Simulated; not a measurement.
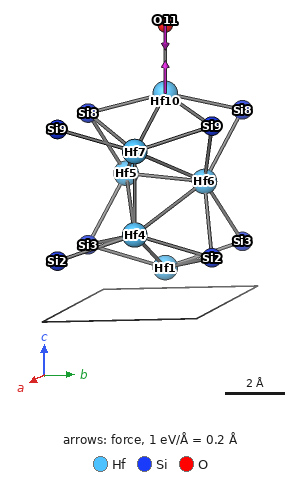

Starting geometry of a slab of composition Hf6Si4O (cut from the I4/mcm phase) with the computed forces as purple arrows. The picture is a ball-and-stick view of the cell of the calculation, outlined in the plane, without the vacuum, seen slightly off an axis.

Case: O put at a top Hf site. The slab is the (1 1 0) face of Hf2Si with O on it. 4 atoms are held fixed.

Computed with DFT PBE, scalar-relativistic, plane waves, PAW.

The input:
```yaml
crystal:
  lattice:
    - [5.1931501929, 0.0, 0.0]
    - [-2.5965750964, 4.6554195873, 0.0]
    - [0.0, 0.0, 25.389147038]
  atoms:
    - { symbol: Hf, position: [0.25, 0.5, 0.3347887184] }
    - { symbol: Si, position: [0.75, 0.0, 0.3689318003] }
    - { symbol: Si, position: [0.25, 0.0, 0.3689318003] }
    - { symbol: Hf, position: [0.75, 0.5, 0.4030748822] }
    - { symbol: Hf, position: [0.0916089628, 0.1837554848, 0.4604716949] }
    - { symbol: Hf, position: [0.4083910372, 0.8162445152, 0.4604716949] }
    - { symbol: Hf, position: [0.75, 0.5, 0.5192569914] }
    - { symbol: Si, position: [0.25, 0.0, 0.5523715908] }
    - { symbol: Si, position: [0.75, 0.0, 0.5523258759] }
    - { symbol: Hf, position: [0.25, 0.5, 0.5774684516] }
    - { symbol: O, position: [0.25, 0.5, 0.6727847691] }
basis:
  ecutwfc: 420
kpoints:
  mp_grid: { grid: [7, 6, 1] }
hamiltonian:
  xc: pbe
scf:
  occupations: { method: gaussian, width: 0.1 }
output:
  forces: true
  eigenvalues: true
  write_density: true
  write_potential: true
  elf: true
  volumetric_format: npy
relax:
  adjacent_minimum: "off"
  f_tol: 0.03
  max_steps: 70
  constraints: [{ sites: [0, 1, 2, 3] }]
efield:
  axis: 3
  dipole_correction: true
  ramp_width: 0.04
```

Run as
```bash
dft run input.yaml --threads 1 --pin off --max-ram 2560MiB --backend cpu --events-out ev --progress --plain --runs-dir out
```

> What follows when this structure is relaxed?

It isn't relaxed: the largest force vector, on Hf10, is 5.92 eV/Å. The atoms end up moving mostly along the starting forces (cosine between the two patterns 0.95). After 6 geometry steps the energy has fallen by 3.369 eV per cell of the calculation. The largest force component left free by the constraints goes from 5.9 to 0.0078 eV/Å. Hf10 moves most: 0.50 Å along the normal (+c). By element the largest moves are Hf 0.50 Å, O 0.17 Å, Si 0.02 Å. The lattice vectors keep their values. Some distances before and after: Hf10–O11 2.420 → 1.755 Å, Hf5–Hf10 3.315 → 3.803 Å, Hf7–Hf10 2.988 → 3.268 Å, Si8–Hf10 2.740 → 2.903 Å. Among the angles between lasting bonds that change: Hf10–Si8–Hf10 153.1° → 133.3°, Hf5–Si8–Hf10 73.4° → 83.4°, Hf5–Si8–Hf10 132.2° → 140.9°. The run took 15 min on 1 thread of Intel(R) Xeon(R) 6975P-C (Granite Rapids), with other jobs on the host, peak memory 1.6 GiB.

Limits of the set-up: the periodic images lie only 5.2 Å apart, so the values are limited by the cell's size.
